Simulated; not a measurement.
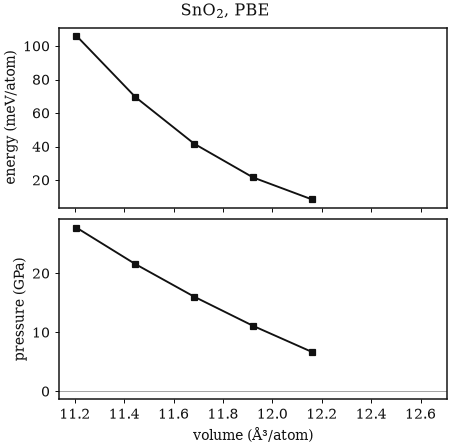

The picture above shows the energy and pressure against volume for SnO₂, space group P4_2/mnm (No. 136).

Cell as given: a = 4.738 Å, b = 4.738 Å, c = 3.187 Å, α = 90.00°, β = 90.00°, γ = 90.00°; 6 atoms.

Calculation: plane-wave DFT, no spin polarisation; energies at scaled volumes of the given cell, shape and fractions fixed, counted from the fit's minimum, third-order Birch-Murnaghan fit. Level: PBE.

```csv
setting,value
k mesh,6×6×8
occupations,Fermi–Dirac
smearing width,0.05 eV
potentials,built-in PAW
wave cutoff,420 eV
density cutoff,1680 eV
```

The points at volume 12.40 Å³/atom and 12.64 Å³/atom are left out of the plot. What values does the calculation give there?

```csv
volume (Å³/atom),energy (meV/atom),pressure (GPa)
12.40,1,2.69
12.64,0,-0.85
```

Keep in mind: the atomic fractions, and in a volume scan the shape, are frozen while scaling, which makes layered, chain and framework solids too stiff.

The PBE equation of state behind this (6 atoms in its input) took 26 s of wall time on 2 threads of Intel Xeon Platinum 8259CL (Skylake/Cascade Lake). The host was shared, and the program was a development build.
